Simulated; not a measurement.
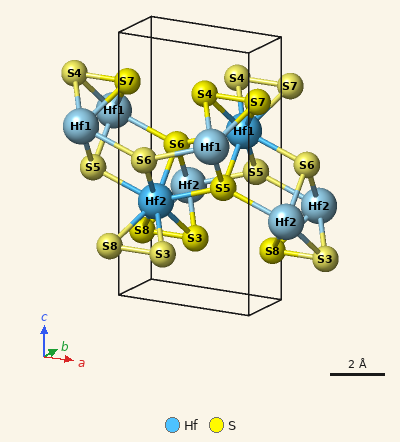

Fig. 1: The input geometry (ball-and-stick view of the cell of the calculation, seen slightly off an axis; neighbours outside the cell are drawn fainter; atoms are numbered from 1 in the order of the input). Near neighbours in the crystal (not all of them lie inside the picture): Hf has 8 S at 2.60 to 2.73 Å; S has 2 Hf at 2.61 Å and 1 S at 2.10 Å; S has 4 Hf at 2.60 to 2.73 Å.

# Phonon calculation, with input and output: HfS$_{3}$ (part 1 of 2)

System: HfS$_{3}$ (P2₁/m, 8 atoms in the cell).
Method: DFT PBE, scalar-relativistic, plane waves, PAW, no spin polarisation.

The structure comes from a database or a generator, so it may or may not be a known phase. Figures and captions count atoms from 1; the log counts them from 0 in places.

Input file:
```yaml
crystal:
  lattice:
    - [5.1538873805, 0.0, 0.0501912904]
    - [0.0, 3.6187117898, 0.0]
    - [-1.0041682338, 0.0, 9.8536654753]
  atoms:
    - { symbol: Hf, position: [0.7747295852, 0.75, 0.6403352915] }
    - { symbol: Hf, position: [0.2252704148, 0.25, 0.3596647085] }
    - { symbol: S, position: [0.4011065966, 0.75, 0.201835194] }
    - { symbol: S, position: [0.5988934034, 0.25, 0.798164806] }
    - { symbol: S, position: [0.7415271853, 0.25, 0.4516154358] }
    - { symbol: S, position: [0.2584728147, 0.75, 0.5483845642] }
    - { symbol: S, position: [0.0055704595, 0.25, 0.7987260996] }
    - { symbol: S, position: [0.9944295405, 0.75, 0.2012739004] }
basis:
  ecutwfc: 420
kpoints:
  mp_grid: { grid: [6, 8, 4] }
hamiltonian:
  xc: pbe
scf:
  occupations: { method: fixed }
output:
  eigenvalues: true
phonons:
  method: dfpt
  dielectric: true
  rigid_motions: translations
  eigenvectors: true
  qmesh: [1, 2, 1]
  temperatures: { t_max: 1000, t_step: 100 }
  qpath:
    path:
      - [0.0, 0.0, 0.0]
      - [0.0, 0.5, 0.0]
      - [0.0, 0.5, 0.5]
      - [0.0, 0.0, 0.5]
      - [0.0, 0.0, 0.0]
      - [-0.5, 0.0, 0.5]
      - [-0.5, 0.5, 0.5]
      - [0.0, 0.5, 0.0]
      - [-0.5, 0.5, 0.0]
      - [-0.5, 0.0, 0.0]
      - [0.0, 0.0, 0.0]
    npoints: 8
```

Hardware: 1 thread of AMD EPYC (Zen 5), 64 GiB of memory available, shared host.

Launch command:
```bash
dft run input.yaml --threads 1 --pin off --max-ram 2560MiB --backend cpu --events-out ev --progress --plain --runs-dir out
```

Log:
```
Warning: phonons: the dynamical matrix that this run interpolates holds no multipole term above the dipole-dipole one, and a site of this crystal is no centre of inversion, so its interpolated transverse optical and acoustic branches and sound speeds can stay off near Gamma, and the density of states and the thermodynamics with them. What a run solves at a wave vector of phonons.qpoints, Gamma apart, where the deck admits one, is free of this, and under fd what a larger phonons.supercell samples
Engine: dft, x86_64-unknown-linux-gnu
Pseudopotentials: kind: paw
Pseudopotential: Hf, paw, valence charge 26, recommended cutoff 420 eV (normal), Hf.paw
Pseudopotential: S, paw, valence charge 6, recommended cutoff 420 eV (normal), S.paw
Functional definition: PBE
  parameter kappa = 0.804
  parameter beta = 0.06672455060314922
  exchange = pbe_x(kappa = kappa, mu = beta*pi^2/3)
  correlation = pbe_c(beta = beta)
Crystal: 8 atoms, lattice volume = 183.958 Å³
Basis set: ecut = 420 eV, 3591 PW (Γ), exchange–correlation on 72×60×144 points (8 copies of the dense FFT grid, shifted against one another)
Bands: 53, of which v1, the nominal top of the filled ones, is band 44 counted from 1 (43 counted from 0)
Symmetry: 4 space group operations
k-points: 100 of 192 (irreducible under 1 space group operation, time reversal used)
Non-local potential: Hf, projectors of the file, l = 0: 3, l = 1: 2, l = 2: 2, l = 3: 3
Non-local potential: S, projectors of the file, l = 0: 2, l = 1: 2, l = 2: 2
PAW form: soft (Blöchl's): semilocal exchange-correlation on the pseudo side does not see the compensation charge
PAW one-centre angular grid: Hf, 590 points (default); XC on 64 Gauss nodes
PAW one-centre angular grid: S, 110 points (default); XC on 64 Gauss nodes
Initial density: superposition of atomic densities (neutral atoms: chi_scale 0, normalization atom), corrected by the library's trained network
Initial wavefunctions: pseudopotential atomic-orbital guess
Functional: x = pbe(κ = 0.804, μ = 0.2195149727645171), c = pbe(β = 0.06672455060314922)
SCF iter   1: F=—  HF=-36864.614463 eV  |F-HF|=—  |Δ(HF+E_count)|=         —  Δρ=3.36e-3  dr2=2.83e-2  ethr=1.77e-3  ⟨swp⟩=5.1  Hψ=18187  notcnv=0  defer=678
preconditioner: auto → Resta (q_TF=auto, 2.413 Å⁻¹)  ε∞=5.1  [insulator: Δε(μ)=1.132 eV  Ē_g=11.441 eV  n_scr=42 (ndim 8)  ℏωp=23.2 eV  f_vac=0.147  ε∞_Penn≈5.1]
SCF iter   2: F=—  HF=-36864.613984 eV  |F-HF|=—  |Δ(HF+E_count)|=   4.79e-4  Δρ=1.83e-3  dr2=6.55e-3  ethr=3.21e-5  ⟨swp⟩=2.6  Hψ=8750  notcnv=0  defer=700
SCF iter   3: F=—  HF=-36864.616196 eV  |F-HF|=—  |Δ(HF+E_count)|=   2.21e-3  Δρ=3.92e-4  dr2=5.55e-4  ethr=7.45e-6  ⟨swp⟩=2.2  Hψ=8501  notcnv=0  defer=700
SCF iter   4: F=—  HF=-36864.616334 eV  |F-HF|=—  |Δ(HF+E_count)|=   1.38e-4  Δρ=1.33e-4  dr2=5.45e-5  ethr=6.31e-7  ⟨swp⟩=2.9  Hψ=9213  notcnv=0  defer=700
SCF iter   5: F=—  HF=-36864.616367 eV  |F-HF|=—  |Δ(HF+E_count)|=   3.29e-5  Δρ=8.92e-5  dr2=2.60e-5  ethr=6.19e-8  ⟨swp⟩=2.0  Hψ=9371  notcnv=0  defer=392
SCF iter   6: F=—  HF=-36864.616356 eV  |F-HF|=—  |Δ(HF+E_count)|=   1.13e-5  Δρ=3.33e-5  dr2=2.90e-6  ethr=2.96e-8  ⟨swp⟩=2.0  Hψ=9371  notcnv=0  defer=331
SCF iter   7: F=—  HF=-36864.616360 eV  |F-HF|=—  |Δ(HF+E_count)|=   4.41e-6  Δρ=8.51e-6  dr2=2.40e-7  ethr=3.29e-9  ⟨swp⟩=2.0  Hψ=8260  notcnv=0  defer=329
SCF iter   8: F=—  HF=-36864.616360 eV  |F-HF|=—  |Δ(HF+E_count)|=   2.57e-7  Δρ=3.36e-6  dr2=3.76e-8  ethr=2.73e-10  ⟨swp⟩=2.0  Hψ=8198  notcnv=0  defer=329
SCF iter   9: F=—  HF=-36864.616360 eV  |F-HF|=—  |Δ(HF+E_count)|=   5.46e-8  Δρ=1.04e-6  dr2=3.50e-9  ethr=4.28e-11  ⟨swp⟩=2.0  Hψ=8039  notcnv=0  defer=329
SCF iter  10: F=—  HF=-36864.616360 eV  |F-HF|=—  |Δ(HF+E_count)|=   3.36e-9  Δρ=3.52e-7  dr2=4.31e-10  ethr=3.98e-12  ⟨swp⟩=2.0  Hψ=8174  notcnv=0  defer=329
SCF iter  11: F=-36864.616360 eV  HF=-36864.616360 eV  |F-HF|=3.64e-11  |Δ(HF+E_count)|=  3.78e-10  Δρ=1.04e-7  dr2=3.35e-11  ethr=1.00e-12  ⟨swp⟩=14.9  Hψ=35386  notcnv=0
SCF 1 converged in 11 iterations: F = -36864.616360 eV  dr2 = 3.35e-11
  greatest PAW one-centre occupation: 0.998 electrons in one spin orbital (limit 2), on the Hf atom at site 1 (counted from 0), in its partial waves of l = 0
```

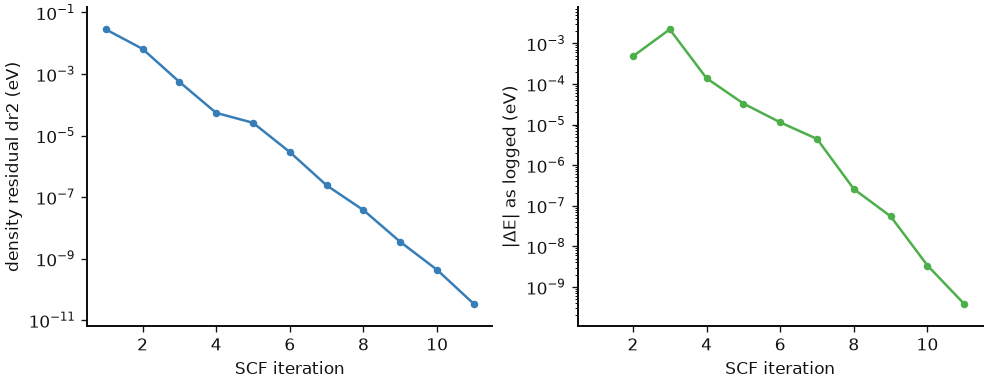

Fig. 2: Convergence of the self-consistent field: density residual dr2 and size of the energy change against the SCF iteration. The residual falls at every step.

```
NSCF: frozen V_eff on 2 k-points
DFPT response loops at Γ: preconditioner auto → Resta (q_TF=auto, 2.413 Å⁻¹)  ε∞=7.3 (no band partly filled); β = 1.00, the filter's whole step (`scf.mixing.beta` (0.50) is not read by the response loops at its default; to damp them type it under 1.00, their step now; it binds the ground state too); Broyden in place of MSR1
the run's response loops start from zero, take more passes and end by a threshold: the memory limit or budget leaves too little room for the subspace of the ground state's own states beside the solves, or none could be made (phonons.method)
WARN: field response: the 6×8×4 k-mesh looks too coarse for the field response at k = (0.0000, 0.0000, -0.5000), direct gap 1.164 eV: take ε∞, Z* and everything formed from them as unconverged in the mesh. The response there varies over an interband length of 2.34 Å as this mesh's differences read it, which a coarse mesh reads short; the mesh's real-space period, 28.9 Å, is under 14 times that, 32.8 Å: for the points inside a basis there was no room: the run's memory limit does not hold the making of the basis; else type a denser kpoints.mp_grid, and compare
NSCF: frozen V_eff on 70 k-points
NSCF: frozen V_eff on 140 k-points
DFPT response loops at q = (0, -0.5, 0) (fractional): mixed as the last ones told, above
SCF converged after 11 iterations
Free energy (F): -36864.616360 eV
Harris-Foulkes:  -36864.616360 eV  (|F-HF|=3.64e-11)
Internal energy: -36864.616360 eV  (E = F + TS)
E sigma→0 (E₀):  -36864.616360 eV
Fermi energy:    7.469801 eV
--- Per-component energies (eV) ---
  E_band       = -514.634556
  E_kinetic    = 1481.711935
  E_local      = -20509.402231  (includes V_loc(G=0)·N_el)
  E_nonlocal   = -2316.895977
  E_hartree    = 9530.862165
  E_xc         = -1181.677226
  E_vxc        = -1055.753429  (∫ρ·V_xc dr)
  E_paw        = -17453.802322  (= ΣΔE_a)
  E_vpaw       = 2823.980615  (= ΣTr[D̂ρ^β])
  E_aug_tail   = 0.000007  (compensation charges beyond the density's cutoff)
  E_ewald      = -6415.412711
  E_smearing   = -0.000000  (= −TS)
  E_closure    = -0.000000  (closes the sum)
  Σ components = -36864.616360   (vs F -36864.616360, Δ=0.00e0)
--- Band table (eV; the first three rows and the last of 100) ---
  k-point 0: bands = ["-54.2689", "-54.2682", "-23.0206", "-22.9955", "-22.9070", "-22.9004", "-22.8462", "-22.8287", "-7.4647", "-7.3195", "-5.1501", "-4.3538", "-4.2597", "-4.2579", "-4.2482", "-4.2266", "-4.2253", "-4.2236", "-4.2181", "-4.2170", "-4.2131", "-4.2095", "-4.2061", "-4.1889", "-4.1875", "-3.7275", "-2.5868", "-2.5713", "1.8315", "2.0766", "2.4739", "3.0298", "3.3840", "4.1152", "4.1635", "5.1449", "5.4964", "6.3281", "6.8431", "7.0127", "7.0735", "7.1970", "7.3340", "7.4698", "8.6766", "9.2909", "11.2096", "11.2785", "11.4947", "11.7274", "11.9212", "12.0718", "12.1011"]
  k-point 1: bands = ["-54.2689", "-54.2682", "-23.0206", "-22.9955", "-22.9070", "-22.9004", "-22.8462", "-22.8287", "-7.4526", "-7.3331", "-5.1477", "-4.3539", "-4.2597", "-4.2579", "-4.2483", "-4.2261", "-4.2253", "-4.2236", "-4.2181", "-4.2169", "-4.2131", "-4.2095", "-4.2060", "-4.1889", "-4.1875", "-3.7276", "-2.5884", "-2.5698", "1.8501", "2.0842", "2.3557", "3.0303", "3.5189", "4.1215", "4.1559", "5.1768", "5.5006", "6.2218", "6.7815", "7.0770", "7.0949", "7.1931", "7.3287", "7.4502", "8.6279", "9.3532", "11.2022", "11.2853", "11.5180", "11.6951", "11.9393", "12.0499", "12.0931"]
  k-point 2: bands = ["-54.2689", "-54.2682", "-23.0206", "-22.9955", "-22.9070", "-22.9004", "-22.8462", "-22.8287", "-7.4370", "-7.3504", "-5.1452", "-4.3540", "-4.2597", "-4.2579", "-4.2484", "-4.2255", "-4.2253", "-4.2236", "-4.2182", "-4.2169", "-4.2131", "-4.2095", "-4.2059", "-4.1889", "-4.1875", "-3.7276", "-2.5897", "-2.5685", "1.8782", "2.0870", "2.2519", "3.0307", "3.6356", "4.1349", "4.1412", "5.2225", "5.5049", "6.0998", "6.7448", "7.0806", "7.1579", "7.1890", "7.3235", "7.4261", "8.5901", "9.4038", "11.1950", "11.2921", "11.6020", "11.6077", "11.9554", "12.0300", "12.0850"]
  k-point 99: bands = ["-54.2650", "-54.2650", "-23.0550", "-23.0550", "-22.9791", "-22.9791", "-22.8259", "-22.8259", "-6.8320", "-6.8320", "-4.3858", "-4.3858", "-4.2583", "-4.2583", "-4.2554", "-4.2554", "-4.2336", "-4.2336", "-4.2206", "-4.2206", "-4.2079", "-4.2079", "-4.1943", "-4.1943", "-3.9388", "-3.9388", "-3.1089", "-3.1089", "2.1121", "2.1121", "3.6465", "3.6465", "4.1974", "4.1974", "4.3008", "4.3008", "4.6587", "4.6587", "5.6151", "5.6151", "5.9341", "5.9341", "6.4389", "6.4389", "9.2244", "9.2244", "11.0810", "11.0810", "11.4128", "11.4128", "11.9602", "11.9602", "12.6383"]
```

The PBE phonon run behind this took 41 min of wall time on one thread of AMD EPYC 9R45 (Zen 5). The machine was shared, and the program was a development build.
